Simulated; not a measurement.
The input:

```yaml
crystal:
  lattice:
    - [4.613777, 0.0, 0.0]
    - [0.0, 9.563279, 0.0]
    - [0.0, 0.0, 3.119862]
  atoms:
    - { symbol: Al, position: [0.982975, 0.824573, 0.0] }
    - { symbol: Al, position: [0.017025, 0.175427, 0.0] }
    - { symbol: Al, position: [0.482975, 0.675427, 0.5] }
    - { symbol: Al, position: [0.517025, 0.324573, 0.5] }
    - { symbol: O, position: [0.5, 0.5, 0.5] }
    - { symbol: O, position: [0.123635, 0.75305, 0.5] }
    - { symbol: O, position: [0.376365, 0.25305, 0.0] }
    - { symbol: O, position: [0.623635, 0.74695, 0.0] }
    - { symbol: O, position: [0.0, 0.0, 0.0] }
    - { symbol: O, position: [0.876365, 0.24695, 0.5] }
hamiltonian:
  xc: rpbe
  pseudopotentials: { kind: paw }
kpoints:
  mp_grid: { grid: [6, 3, 9] }
  band_path:
    path:
      - [[0.0, 0.0, 0.0], [0.0, 0.0, 0.5], [0.5, 0.0, 0.5], [0.5, 0.0, 0.0], [0.0, 0.0, 0.0], [0.0, 0.5, 0.0], [0.0, 0.5, 0.5], [0.5, 0.5, 0.5], [0.5, 0.5, 0.0], [0.0, 0.5, 0.0]]
      - [[0.5, 0.0, 0.0], [0.5, 0.5, 0.0]]
      - [[0.0, 0.5, 0.5], [0.0, 0.0, 0.5]]
      - [[0.5, 0.0, 0.5], [0.5, 0.5, 0.5]]
    npoints: 10
scf:
  occupations: { method: fermi_dirac, width: 0.05 }
  n_extra_bands: 25
output:
  forces: true
  stress: true
  eigenvalues: true
  fatbands: false
```

System: Al₂O₃, space group Pnnm, 10 atoms in the cell.

Computed with an electronic-structure code: RPBE, built-in PAW, no spin polarisation, no spin-orbit coupling, 6×3×9 k mesh, 420 eV cutoff, Fermi-Dirac smearing of 0.05 eV.

Predict the main features of the band structure and density of states. The path is Γ–X–S–Y–Γ–Z–U–R–T–Z|Y–T|U–X|S–R.

The material is gapped. The gap along this path is 3.69 eV and direct: both edges lie at Γ. At Y the top valence band lies only 0.02 eV lower. The top valence level at Γ is a single band, not degenerate (spin aside). The next level lies only 0.06 eV lower. The top valence band spans 0.7 eV and the lowest conduction band 4.2 eV. The direct gaps are 8.07 eV at R, 8.42 eV at U and 3.69 eV at Γ.

The PAW data sets were made with another functional. LDA, GGA and most meta-GGA functionals understate gaps. The cell is at 3 GPa in this functional. The usual form of Al2O3 is corundum. In reduced coordinates of the cell that was run, X is (0, 0, 0.5), S is (0.5, 0, 0.5), Y is (0.5, 0, 0), Z is (0, 0.5, 0), U is (0, 0.5, 0.5), R is (0.5, 0.5, 0.5) and T is (0.5, 0.5, 0).

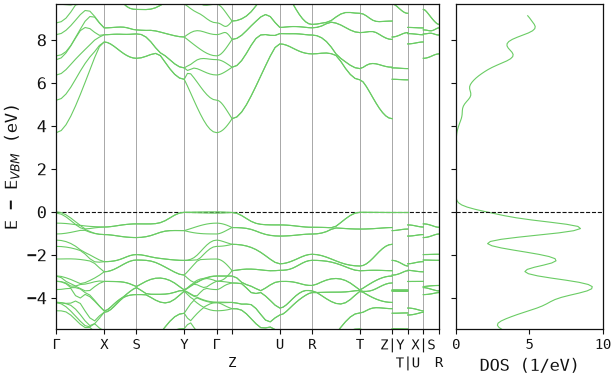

Band structure and density of states. Energies are counted from the top of the valence band. The DOS curve is built from the levels of the k mesh with Gaussians 0.55 eV wide, which also blur the band edges; ripples of that width can come from the mesh.

A run of the RPBE band structure behind this (10 atoms in its input) took 9.5 s on 4 threads of Arm Neoverse V2, with a peak memory of 0.65 GiB. Launch command: `dft run input.yaml --threads 4 --pin off --max-ram 11264MiB --backend cpu --events-out ev --progress --plain --runs-dir out`. The host was shared with other jobs. The program was a development build.
